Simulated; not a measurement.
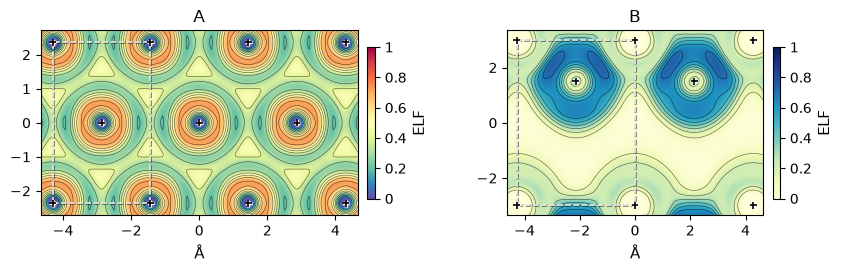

The electron localisation function of 2 systems, each on a plane through atoms (crosses mark nuclei in the plane).

All numbers below come from DFT PBEsol, scalar-relativistic, plane waves, PAW.

System 1: W, the (101̄) plane of the conventional cell. Space group I4/mmm; changed on purpose from its base cell (strain -0.0750 x Voigt [0, 1, 0, 0, 0, 0], atoms carried along); computed pressure about 10 GPa in this cell.

```cif
data_structure
_symmetry_space_group_name_H-M 'P 1'
_symmetry_Int_Tables_number 1
_cell_length_a 2.8709
_cell_length_b 2.8709
_cell_length_c 3.7555
_cell_angle_alpha 90.000
_cell_angle_beta 90.000
_cell_angle_gamma 90.000
_cell_volume 30.95
loop_
_atom_site_label
_atom_site_type_symbol
_atom_site_fract_x
_atom_site_fract_y
_atom_site_fract_z
_atom_site_occupancy
W1 W 0.00000 0.00000 0.00000 1
W2 W 0.50000 0.50000 0.50000 1
```

System 2: InAs, the (100) plane of the conventional cell. Space group I-4m2; changed on purpose from its base cell (strain -0.0100 x Voigt [0, 0, 1, 0, 0, 0], atoms carried along).

```
In As
1.0
     3.02400   -3.02400    0.00000
     3.02400    3.02400    0.00000
     0.00000    0.00000    5.98752
In As
2 2
Cartesian
  0.0000 0.0000 0.0000
  3.0240 0.0000 2.9938
  1.5120 -1.5120 1.4969
  1.5120 1.5120 4.4906
```

> Match each panel to its system.

Panel A is system 1, W: the plane holds W. W–W (2.77 Å): the ELF is about 0.35 at the midpoint. Panel B is system 2, InAs: the plane holds In and As. In–As (2.61 Å): the ELF peaks at about 0.75 between the atoms.

Run times: of two timed runs behind this (PBEsol single point), the shorter needed 18 s of wall time and the longer 45 s, on one thread of Intel Xeon at 2.5 GHz (Skylake/Cascade Lake). Launch command: `dft run input.yaml --threads 1 --pin off --max-ram 2560MiB --backend cpu --events-out ev --progress --plain --runs-dir out`. The hosts were shared, so the times are rough. The program was a development build.
